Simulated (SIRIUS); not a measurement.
System: cubic perovskite-type CsCaF3, space group Pm-3m, 5 atoms in the cell.

```
Cs Ca F
1.0
     4.52053    0.00000    0.00000
     0.00000    4.52053    0.00000
     0.00000    0.00000    4.52053
Cs Ca F
1 1 3
Direct
  0.00000 0.00000 0.00000
  0.50000 0.50000 0.50000
  0.50000 0.50000 0.00000
  0.50000 0.00000 0.50000
  0.00000 0.50000 0.50000
```

Method: LDA, all-electron FP-LAPW, no spin polarisation, no spin-orbit coupling, 6×6×6 k mesh, Fermi-Dirac smearing of 0.05 eV (SIRIUS 7.12.0).

What will the band structure and density of states look like? The path is Γ–X–M–Γ–R–X.

An insulator. The gap along this path is 6.82 eV, from the valence-band top at R to the conduction-band bottom at Γ; the smallest direct gap, at Γ, is only slightly larger at 6.84 eV. At M the top valence band lies only 0.01 eV lower. Three bands meet at the valence-band top at R: it is triply degenerate (spin aside). The top valence band spans 0.3 eV and the lowest conduction band 2.1 eV; the flat valence band points to heavy, poorly mobile holes. The direct gaps are 8.64 eV at M, 8.80 eV at R and 8.77 eV at X.

LDA, GGA and most meta-GGA functionals understate gaps. The cell comes from a database of computed structures, and whether it is the stable form of this composition wasn't checked.

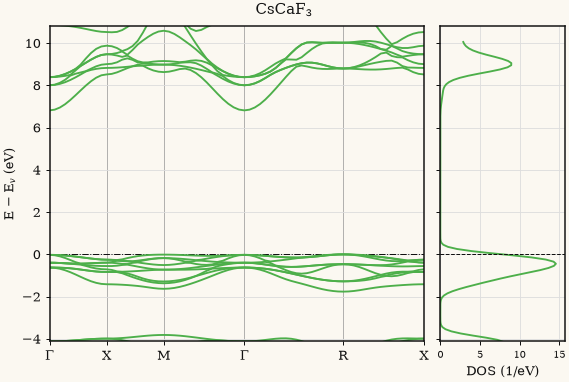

Band structure and density of states. Energies are counted from the top of the valence band. The DOS curve is built from the levels of the k mesh with Gaussians 0.55 eV wide, which also blur the band edges; ripples of that width can come from the mesh.

Time and hardware: the LDA band structure behind this (5 atoms in its input) needed 13 min (wall time) on one thread of Arm Neoverse V2. The host was shared with other jobs, which can slow a run.
